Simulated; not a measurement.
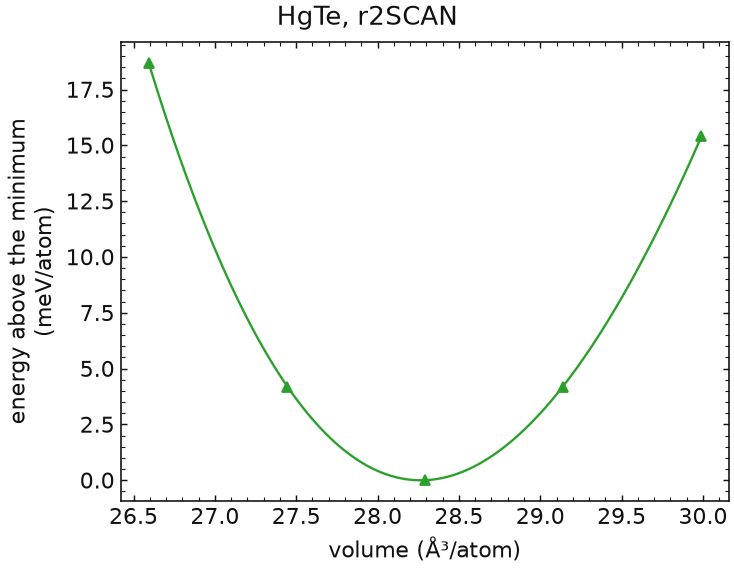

The figure shows the energy above the minimum against volume for HgTe, space group Fm-3m (No. 225).

Structure:
```
Hg Te
1.0
     0.00000    3.04704    3.04704
     3.04704    0.00000    3.04704
     3.04704    3.04704    0.00000
Hg Te
1 1
Direct
  0.00000 0.00000 0.00000
  0.50000 0.50000 0.50000
```

Computed with an electronic-structure code: third-order Birch-Murnaghan fit to density functional energies at scaled volumes of the given relaxed cell, shape and atoms relaxed at each volume (as far as symmetry leaves them free); energies count from the fitted minimum; plane waves with PAW datasets, Γ-centred k mesh. Level: r2SCAN, no spin polarisation.

```tsv
setting	value
wave cutoff	500 eV
k mesh	12×12×12
occupations	Gaussian
smearing width	0.1 eV
```

From this curve and the settings, what does the calculation give for the pressure at the same points?

The pressure falls from 3.83 GPa at volume 26.593 Å³/atom to −2.66 GPa at 29.988 Å³/atom, and changes sign near 28.28 Å³/atom.

| volume (Å³/atom) | pressure (GPa) |
| --- | --- |
| 26.593 | 3.83 |
| 27.442 | 1.72 |
| 28.290 | −0.03 |
| 29.139 | −1.47 |
| 29.988 | −2.66 |

Wall times with 2 atoms in the input, where recorded: r2SCAN single point (4 runs), 22 to 29 s each; r2SCAN cell relaxation, 56 s. They ran on one thread of Intel Xeon at 2.5 GHz (Skylake/Cascade Lake). The times give a sense of scale, and aren't a controlled comparison. The hosts were shared, and the program was a development build.
